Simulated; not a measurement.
Start from this file.

```xyz
8
Lattice="6.1470 0.0000 0.0000 0.0000 6.1470 0.0000 0.0000 0.0000 6.1470" Properties=species:S:1:pos:R:3 pbc="T T T"
In    0.0000    0.0000    0.0000
Sb    3.0735    0.0000    0.0000
In    0.0000    3.0735    3.0735
Sb    3.0735    3.0735    3.0735
In    3.0735    0.0000    3.0735
Sb    0.0000    0.0000    3.0735
In    3.0735    3.0735    0.0000
Sb    0.0000    3.0735    0.0000
```

> Interpret the file: composition, symmetry and coordination.

The solid is InSb. Space group Fm-3m (No. 225), lattice face-centred cubic. Structure type: rock salt (NaCl type). One cell contains 4 In, 4 Sb, 8 atoms in all. Each In atom has six Sb in an octahedral arrangement at 3.07 Å around it. Sb sits among six In in an octahedral arrangement at 3.07 Å. The bonds build a three-dimensional framework.

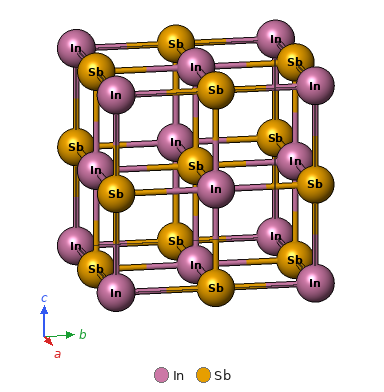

This ball-and-stick model is shown slightly off an axis. The conventional unit cell is drawn as a box. Colours: indium pink, antimony orange.

The structure comes from a structure listed in the Materials Project. Earlier steps of the study may have refined or changed the cell and positions. It went into a calculation with the program.

Cost: the PBE single point behind this (2 atoms in its input) needed 2.7 s of wall time on one thread (processor not recorded). The command was `dft run input.yaml --threads 1 --pin off --max-ram 1331MiB --backend cpu --events-out ev --progress --plain --runs-dir out`. The program was a development build.
